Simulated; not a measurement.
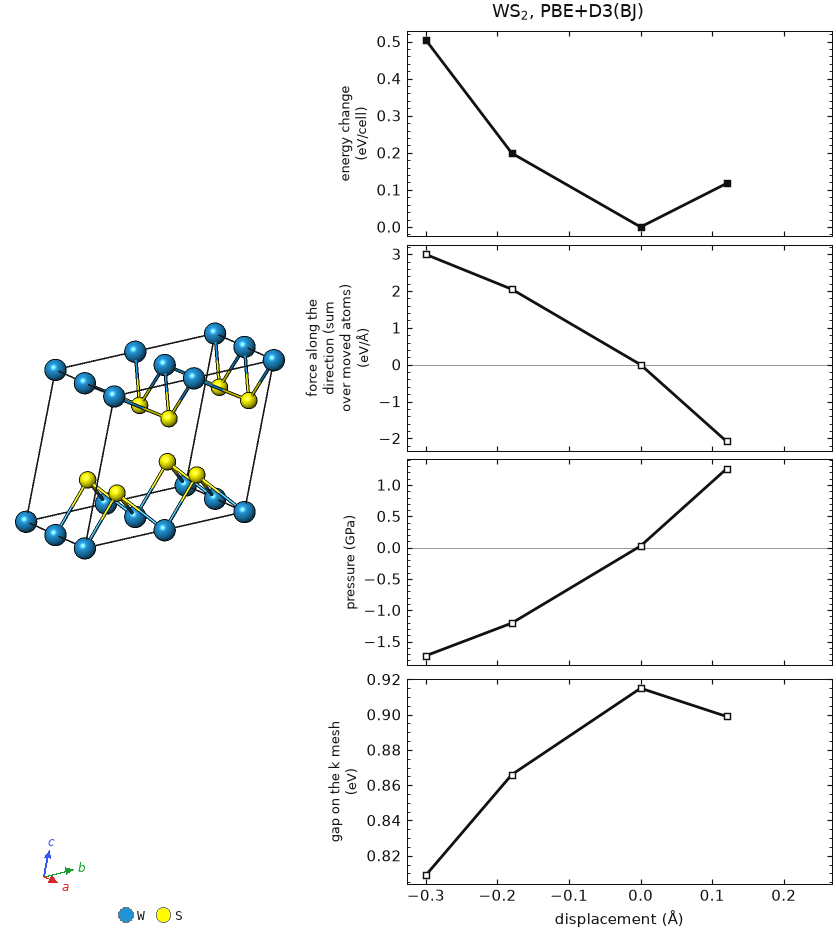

The plot gives the computed energy change, force along the direction (sum over moved atoms), pressure and gap on the k mesh against displacement for WS₂, space group R3m (No. 160). The cell is drawn beside the plot.

The given structure:
```yaml
crystal:
  lattice:
    - [3.15720, -5.46844, 0.00000]
    - [6.31441, 0.00000, 0.00000]
    - [3.15720, -1.82281, 6.03931]
  atoms:
    - { symbol: W, position: [0.50066, 0.00066, 0.99803] }
    - { symbol: W, position: [0.00066, 0.00066, 0.99803] }
    - { symbol: W, position: [0.50066, 0.50066, 0.99803] }
    - { symbol: W, position: [0.00066, 0.50066, 0.99803] }
    - { symbol: S, position: [0.74722, 0.24722, 0.25833] }
    - { symbol: S, position: [0.24722, 0.24722, 0.25833] }
    - { symbol: S, position: [0.74722, 0.74722, 0.25833] }
    - { symbol: S, position: [0.24722, 0.74722, 0.25833] }
    - { symbol: S, position: [0.92082, 0.42082, 0.73753] }
    - { symbol: S, position: [0.42082, 0.42082, 0.73753] }
    - { symbol: S, position: [0.92082, 0.92082, 0.73753] }
    - { symbol: S, position: [0.42082, 0.92082, 0.73753] }
```

Computed with an electronic-structure code: one atom of a crystal moved along a line, all else fixed, by plane-wave density functional theory with PAW datasets, free energies less that of the undisturbed cell, pressure positive in compression; scalar-relativistic. Level: PBE with D3(BJ), no spin polarisation.

- wave cutoff: 420 eV
- k mesh: 6×6×6
- occupations: Gaussian
- smearing width: 0.05 eV
- k shift: (0, 0, 0) (mesh steps)
- start: relaxed
- moved atom: 5
- direction: (−0.6558, −0.3786, −0.6531) (Cartesian unit vector)

The point at displacement 0.24 Å is left out of the plot. What does the calculation give there?

```csv
displacement (Å),energy change (eV/cell),force along the direction (sum over moved atoms) (eV/Å),pressure (GPa),gap on the k mesh (eV)
0.24,0.5372,-5.11,2.959,0.872
```

Time and hardware: 5 of the runs behind this (PBE+D3(BJ) single point; inputs of 12 atoms) took 27 to 72 s of wall time each (median 58 s), on one thread of Arm Neoverse V2. Launch command: `dft run input.yaml --threads 1 --pin off --max-ram 2560MiB --backend cpu --events-out ev --progress --plain --runs-dir out`. The hosts were shared, and the program was a development build.
